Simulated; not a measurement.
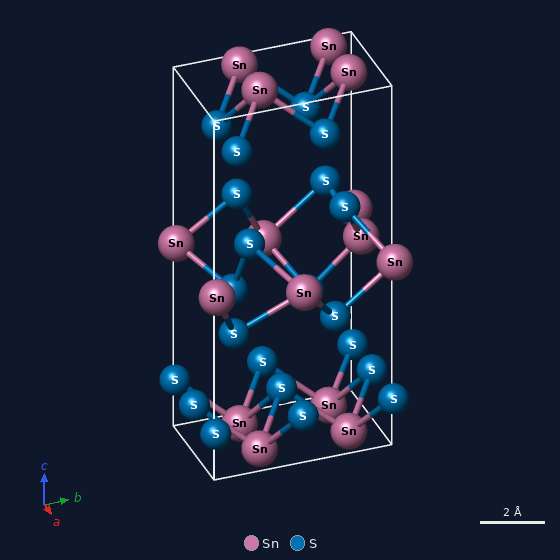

We look at a ball-and-stick model of the crystal slightly off an axis. The outline marks the supercell. The host is SnS$_{2}$, in a cell of 24 sites, and the cell carries a charge of -3.

**Describe the defect.**

A tin vacancy. Around the empty site lie two S at about 1.9 to 2.0 Å.

Theory: DFT PBE+D3(BJ), scalar-relativistic, plane waves, PAW. Numerical settings: a basis cut at 420 eV, k-point mesh 2×2×2, Gaussian smearing of 0.01 eV, collinear spins.

**Does the calculation give a net moment?**

No net moment in this solution; with an odd number of electrons that comes from partly filled bands.

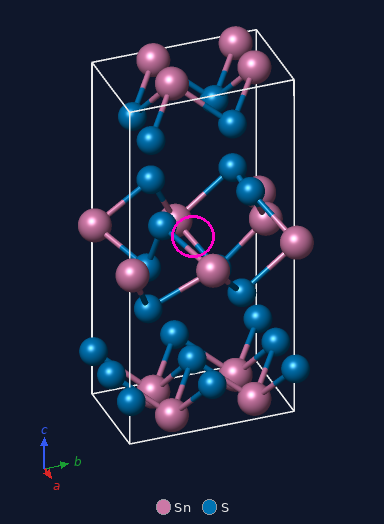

The same cell with a ring at the defect's site.

The atoms were relaxed in the host's cell with DFT PBE+D3(BJ), scalar-relativistic, plane waves, PAW.

The PBE+D3(BJ) relaxation behind this (23 atoms in its input) needed 56 s of wall time on 4 threads of Arm Neoverse V2, with a peak memory of 2.1 GiB. The machine was shared, so the time is rough. The program was a development build.
